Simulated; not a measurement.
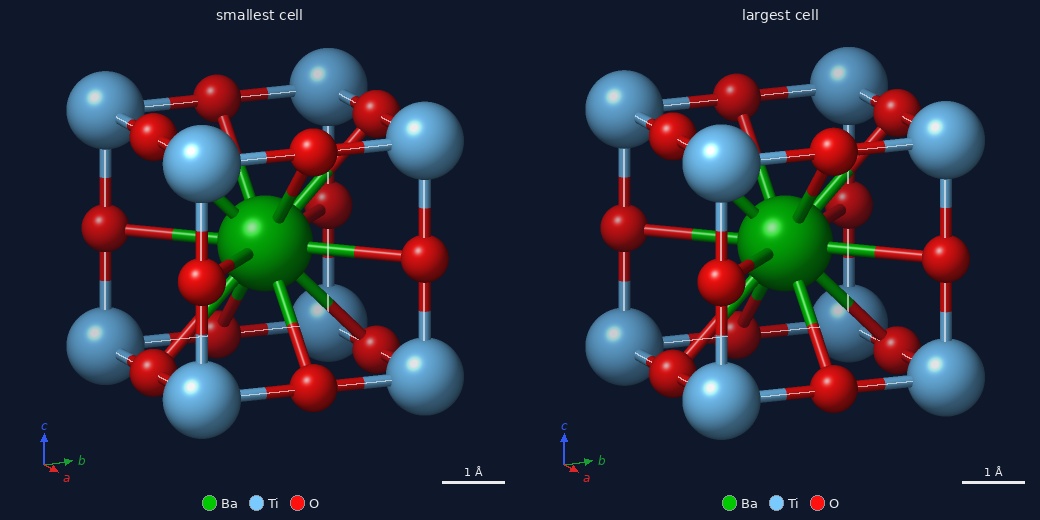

BaTiO3, cubic perovskite, space group Pm-3m (No. 221), relaxed (cell and atoms, zero pressure) with four choices of dispersion term on top of PBEsol; the smallest and the largest of the relaxed conventional cells are drawn to one scale (sticks follow a distance rule). The start was a structure as deposited in the Crystallography Open Database.

Alike in all runs: unnamed code; functional PBEsol; potentials built-in PAW; cutoff 420 eV; k mesh 7 × 7 × 7 on the run's cell of 5 atoms; occupations fermi-dirac, width 0.05 eV; no spin polarisation; no spin-orbit coupling.

| level | volume (Å³/atom) | a (Å) | gap (eV) |
| --- | --- | --- | --- |
| D4 | 12.39 | 3.957 | 1.90 |
| D3(BJ)-ATM | 12.30 | 3.947 | 1.91 |
| none | 12.51 | 3.970 | 1.88 |
| D3(BJ) | ? | ? | ? |

### What does D3(BJ) give?

Volume 12.27 Å³/atom; a 3.944 Å; gap 1.91 eV. That is the smallest volume of all.

### Order the levels by the relaxed volume, smallest first.

D3(BJ) (12.27 Å³/atom), D3(BJ)-ATM (12.30 Å³/atom), D4 (12.39 Å³/atom), none (12.51 Å³/atom). Rows within a few tenths of a per cent can't be told apart.

Gaps are the least found on the k-mesh, which misses some points of high symmetry; where the band edges lie there, the true gap is smaller, at times by an eV.

Caveat: the plane-wave basis is chosen anew once the cell has moved, so the energies of steps on either side of that aren't comparable; semilocal functionals give gaps below the measured ones.

Cost: 4 timed runs behind this (inputs of 5 atoms) took 14 to 28 s of wall time each, on one thread of Intel Xeon at 2.3 GHz. Among them: PBEsol cell relaxation, 14 s; PBEsol+D3(BJ) cell relaxation, 21 s; PBEsol+D4 cell relaxation, 28 s. Launch command: `dft run input.yaml --threads 1 --pin off --max-ram 3584MiB --backend cpu --events-out ev --progress --plain --runs-dir out`. Each time covers all that its run computed. The hosts were shared, and the program was a development build.
